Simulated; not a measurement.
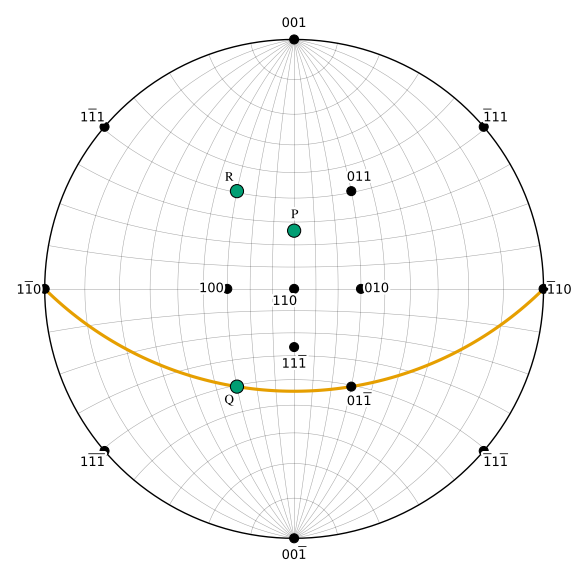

Crystal: HfS, the input geometry of an electronic-structure calculation (not necessarily at equilibrium). Stereographic projection of plane normals (upper hemisphere) centred on (1 1 0). Geometry calculated from the standardised cell; symmetry tolerance 0.002 Å.

a = 3.385 Å, b = 3.385 Å, c = 3.429 Å, α = 90.00°, β = 90.00°, γ = 120.00°.

> Index the poles marked P, Q, R.

P is (1 1 1), in four indices (1 1 −2 1), 26.3° from the centre; Q is (1 0 −1), in four indices (1 0 −1 −1), 48.8° from the centre; R is (1 0 1), in four indices (1 0 −1 1), 48.8° from the centre.

> Which zone does the coloured great circle trace?

The zone [1 1 1]: its poles satisfy h + k + l = 0.

> What is the angle between the normals of (1 0 −1) and (0 0 1), and what are their d_hkl = 1/|g|?

130.5°; d = 2.228 Å and 3.429 Å.

Time and hardware: the LDA single point behind this (2 atoms in its input) took 15 s of wall time on one thread (processor not recorded). The program was a development build.
